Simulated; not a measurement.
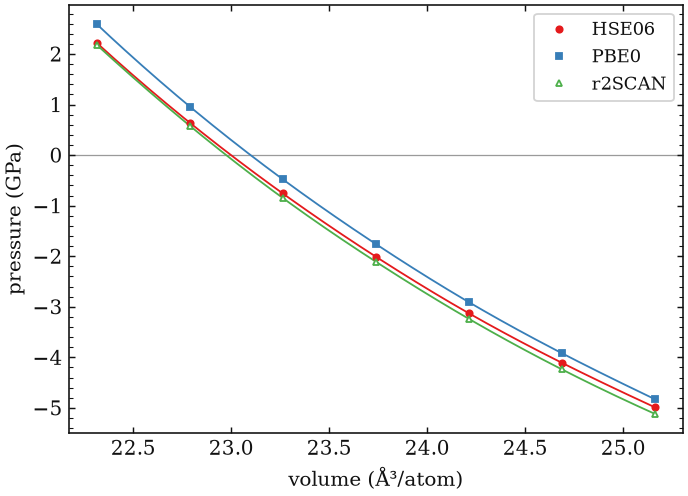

The picture above shows the pressure against volume, with one curve for each functional, for CdSe (space group Fm-3m).

Computed with an electronic-structure code: plane-wave DFT, no spin polarisation; energies at scaled volumes of the given cell, shape and fractions fixed, counted from the fit's minimum, third-order Birch-Murnaghan fit. All runs: no spin polarisation.

occupations Fermi–Dirac; smearing width 0.05 eV; potentials built-in PAW.

Settings that differ: HSE06: density cutoff 1680 eV, wave cutoff 420 eV, k mesh 6×6×6; PBE0: density cutoff 1680 eV, wave cutoff 420 eV, k mesh 4×4×4; r2SCAN: density cutoff 2000 eV, wave cutoff 500 eV, k mesh 8×8×8.

Tabulate the plotted points.

HSE06:
```tsv
volume (Å³/atom)	pressure (GPa)
22.31	2.22
22.79	0.64
23.26	-0.76
23.74	-2.01
24.21	-3.13
24.69	-4.11
25.16	-4.99
```

PBE0:
```tsv
volume (Å³/atom)	pressure (GPa)
22.31	2.59
22.79	0.96
23.26	-0.48
23.74	-1.76
24.21	-2.91
24.69	-3.92
25.16	-4.83
```

r2SCAN:
```tsv
volume (Å³/atom)	pressure (GPa)
22.31	2.18
22.79	0.58
23.26	-0.85
23.74	-2.11
24.21	-3.24
24.69	-4.24
25.16	-5.12
```

Caveats: coarse k mesh (PBE0).

Cost: 24 timed runs behind this (inputs of 2 atoms) took 1.3 s to 2.4 min of wall time each (median 8.9 s), on 2 threads of AMD EPYC 7R13 (Zen 3) or Intel Xeon Platinum 8488C (Sapphire Rapids), plus one NVIDIA H100 GPU for 7 of the runs. The hosts were shared, and the program was a development build.
